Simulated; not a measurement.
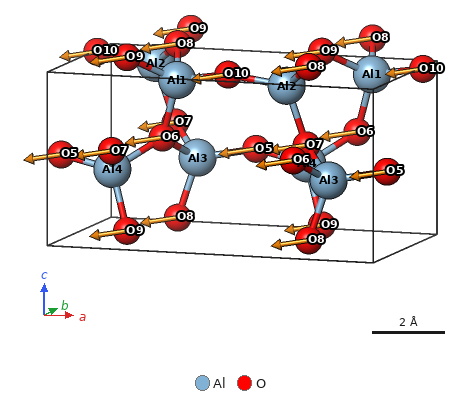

Energy scan for solid Al₂O₃ (Cmc2_1), in which the whole O sublattice is shifted rigidly, towards the nearest copy of atom 3 (Al) at 1.681 Å, all else fixed. The picture shows the reference cell. The orange arrows give the direction of positive displacement. A ball-and-stick model of the conventional cell (2 times the calculation's cell), seen slightly off an axis. Lengths and directions refer to the drawn axes.

All numbers below come from DFT r2SCAN, scalar-relativistic, plane waves, PAW. Settings: plane-wave cutoff 500 eV; k-point mesh 6 × 6 × 6; occupations gaussian; smearing width 0.05 eV; no spin polarisation. Energies (free energies at the smearing named) are counted from the relaxed crystal.

Input
```yaml
crystal:
  lattice:
    - [4.8343823323, -2.7554787713, 0.0]
    - [4.8343823323, 2.7554787713, 0.0]
    - [0.0, 0.0, 4.9296434453]
  atoms:
    - { symbol: Al, position: [0.9925494338, 0.6712779167, 0.9317266321] }
    - { symbol: Al, position: [0.3287220833, 0.0074505662, 0.9317266321] }
    - { symbol: Al, position: [0.6712779167, 0.9925494338, 0.4317266321] }
    - { symbol: Al, position: [0.0074505662, 0.3287220833, 0.4317266321] }
    - { symbol: O, position: [0.7808976515, 0.2191023485, 0.489134502] }
    - { symbol: O, position: [0.8987415551, 0.6590555385, 0.5875761169] }
    - { symbol: O, position: [0.3409444615, 0.1012584449, 0.5875761169] }
    - { symbol: O, position: [0.6590555385, 0.8987415551, 0.0875761169] }
    - { symbol: O, position: [0.1012584449, 0.3409444615, 0.0875761169] }
    - { symbol: O, position: [0.2191023485, 0.7808976515, 0.989134502] }
basis:
  ecutwfc: 500
kpoints:
  mp_grid: { grid: [6, 6, 6] }
hamiltonian:
  xc: r2scan
scf:
  occupations: { method: gaussian, width: 0.05 }
output:
  forces: true
  stress: true
  eigenvalues: true
```

Run as
```bash
dft run input.yaml --threads 2 --pin off --max-ram 5120MiB --backend cpu --events-out ev --progress --plain --runs-dir out
```

Q: Give the energy at each point (the displacement: −0.100, −0.075, −0.050, −0.025, 0.000, 0.025, 0.050, 0.075, 0.100 Å).

A:
```csv
displacement (Å),E − E(ref) (meV/cell)
−0.100,589
−0.075,331
−0.050,147
−0.025,37
0.000,0
0.025,37
0.050,151
0.075,342
0.100,615
```

The lowest computed point lies at the displacement 0.00 Å (0 meV/cell). A fit over the points gives a curvature at zero of about 120 eV/Å² per cell. The well is nearly symmetric. At the highest point the shortest interatomic distance is 1.58 Å, against 1.68 Å in the reference. The distortion takes the space group from Cmc2_1 to P1.

Timing: 9 of the runs behind this (r2SCAN single point; inputs of 10 atoms) took 22 to 63 s of wall time each (median 48 s), on 2 threads of Arm Neoverse V1. The hosts were shared, and the program was a development build.
